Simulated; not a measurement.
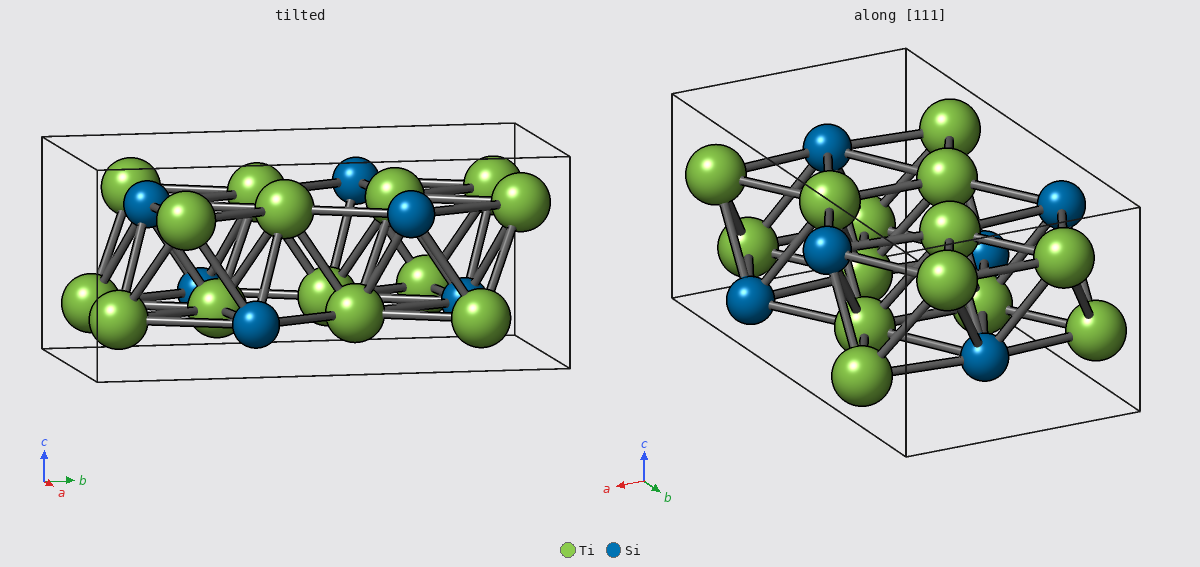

View slightly off an axis and along [111], drawn as a ball-and-stick model. Thin lines show the conventional unit cell, with boundary atoms drawn in all their periodic places.

- Chemical formula Ti3Si.
- The atoms follow space group Cmcm (No. 63); the Bravais lattice is base-centred orthorhombic.
- Atoms per cell: 16 (12 Ti, 4 Si).
- The numbers of neighbours within bonding distance are Ti 10 to 11 (mean 10.7) and Si 12. Not all metal-metal contacts are counted.

It derives from a structure listed in the Materials Project, with elements exchanged, so it need not be a known form of the compound. This is the structure after a relaxation with DFT PBE, scalar-relativistic, plane waves, PAW.

Timing: the PBE cell relaxation behind this (8 atoms in its input) needed 2.4 min on 2 threads (processor not recorded). The program was a development build.
